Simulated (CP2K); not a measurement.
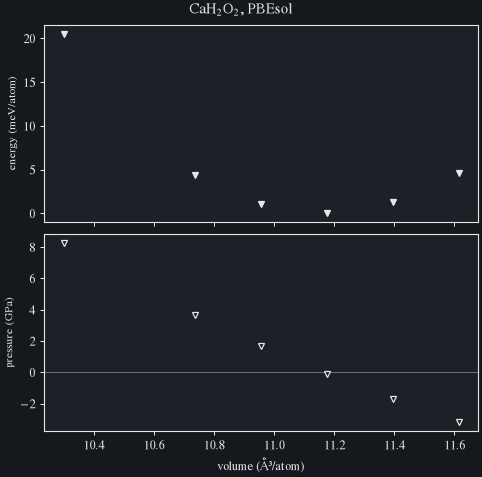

The plot gives the computed energy and pressure against volume for CaH₂O₂, space group P-3m1 (No. 164).

Cell as given: a = 3.589 Å, b = 3.589 Å, c = 4.911 Å, α = 90.00°, β = 90.00°, γ = 120.00°; 5 atoms.

Computed with CP2K 2026.2: DFT in Gaussian orbitals with a plane-wave density, no spin polarisation; energies at scaled volumes of the given cell, shape and fractions fixed, counted from the fit's minimum, third-order Birch-Murnaghan fit. Level: PBEsol.

k mesh 9×9×6; occupations Fermi–Dirac; smearing width 0.05 eV; potentials GTH PBE with UZH TZVP basis; density cutoff 8163 eV; program settings ngrids 4, basis sets Ca TZVP-MOLOPT-PBE-GTH-q10, basis sets O TZVP-MOLOPT-PBE-GTH-q6, basis sets H TZVP-MOLOPT-PBE-GTH-q1, cutoff ry 600 Ry.

The point at volume 10.52 Å³/atom is left out of the plot. What does the calculation give there?

```csv
volume (Å³/atom),energy (meV/atom),pressure (GPa)
10.52,10.86,5.84
```

Limits of the calculation: shape and atomic fractions are frozen while scaling, which makes layered, chain and framework solids too stiff.

Cost: the PBEsol equation of state behind this (5 atoms in its input) took 2 min of wall time on 4 threads of Arm Neoverse V2. The host was shared with other jobs, which can slow a run.
